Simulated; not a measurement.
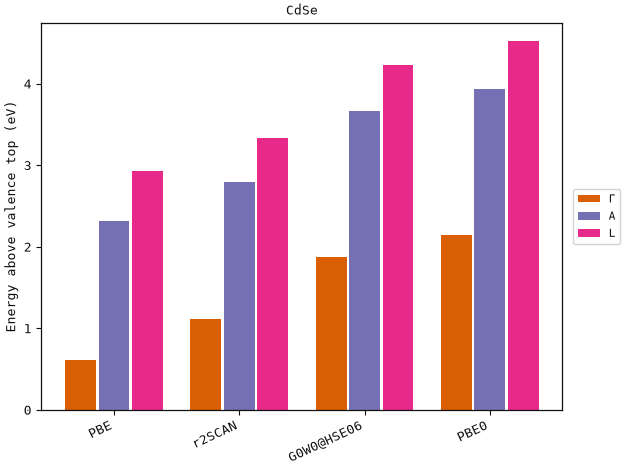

Lowest conduction level at each named k point, counted from the valence-band top at Γ, by several methods on one cell of wurtzite CdSe, space group P6_3mc (No. 186), 4 atoms in the cell, relaxed with r2SCAN; a = 4.341 Å, c = 7.077 Å (hexagonal axes). All runs are without spin-orbit coupling and carry no moments.

| method | program | Γ (eV) | A (eV) | L (eV) |
| --- | --- | --- | --- | --- |
| PBE | unnamed code | 0.61 | 2.32 | 2.93 |
| r2SCAN | unnamed code | 1.11 | 2.79 | 3.34 |
| G0W0@HSE06 | unnamed code | 1.88 | 3.67 | 4.23 |
| PBE0 | unnamed code | 2.14 | 3.94 | 4.52 |

What does G0W0@r2SCAN give? It was run as: r2SCAN, built-in PAW set, 6×6×2 k mesh, 500 eV cutoff, fixed occupations, G0W0 with empty bands 633, screening cutoff 180 eV and frequency treatment contour deformation.

Answer. It starts from r2SCAN, whose row gives 1.11 eV at Γ. G0W0@r2SCAN gives 1.59 eV at Γ, 3.38 eV at A and 3.94 eV at L, which is +0.48 eV from r2SCAN at Γ.

Does G0W0@r2SCAN shift these levels rigidly from r2SCAN?

Answer. The shifts are +0.48 eV at Γ, +0.59 eV at A and +0.60 eV at L, and at points that aren't plotted +0.66 eV (M) and +0.66 eV (H): over the named points that both runs hold, a spread of 0.18 eV on a mean of 0.60 eV, so one shift describes them only roughly.

How do the methods rank at Γ?

Answer. From low to high: PBE 0.61, r2SCAN 1.11, G0W0@r2SCAN 1.59, G0W0@HSE06 1.88, PBE0 2.14 eV.

Settings. PBE: built-in PAW set, 12×12×4 k mesh, 420 eV cutoff, Fermi-Dirac smearing of 0.02 eV. r2SCAN: built-in PAW set, 12×12×4 k mesh, 500 eV cutoff, fixed occupations. G0W0@HSE06: HSE06, built-in PAW set, 6×6×2 k mesh, 420 eV cutoff, fixed occupations, G0W0 with empty bands 633, screening cutoff 180 eV and frequency treatment contour deformation. PBE0: built-in PAW set, 6×6×4 k mesh, 420 eV cutoff, fixed occupations.

These are five of the 9 methods that were run on this cell. Spin-orbit coupling is left out, which matters for Se. r2SCAN, G0W0@r2SCAN, G0W0@HSE06 and PBE0: the PAW data sets were made with another functional. LDA, GGA and most meta-GGA functionals understate gaps. G0W0@r2SCAN and G0W0@HSE06: the filled d shell of Cd makes GW gaps converge slowly, so they lie under their value at the basis limit. G0W0@r2SCAN: the k mesh is coarse, so the values aren't converged. G0W0@HSE06: the k mesh is coarse, so the values aren't converged, least of all with exact exchange. The GW values are at finite bands, cutoffs and mesh, short of the basis limit.

Time and hardware: 5 timed runs behind this (inputs of 4 atoms) took 6.4 s to 7.6 min of wall time each (median 44 s), on 2 to 4 threads of AMD EPYC 7R13 (Zen 3) or Arm Neoverse V2 (where recorded), plus one NVIDIA H100 GPU for 2 of the runs. Among them: PBE single point, 6.4 s on 4 threads; r2SCAN single point, 14 s on 4 threads; PBE0 single point, 7.6 min on 2 threads. Launch command of the longest: `dft run input.yaml --threads 2 --pin off --max-ram 2211MiB --backend cpu --events-out ev --progress --plain --runs-dir out`. The times give a sense of scale, and aren't a controlled comparison. Some hosts were shared, so the times are rough. The program was a development build.
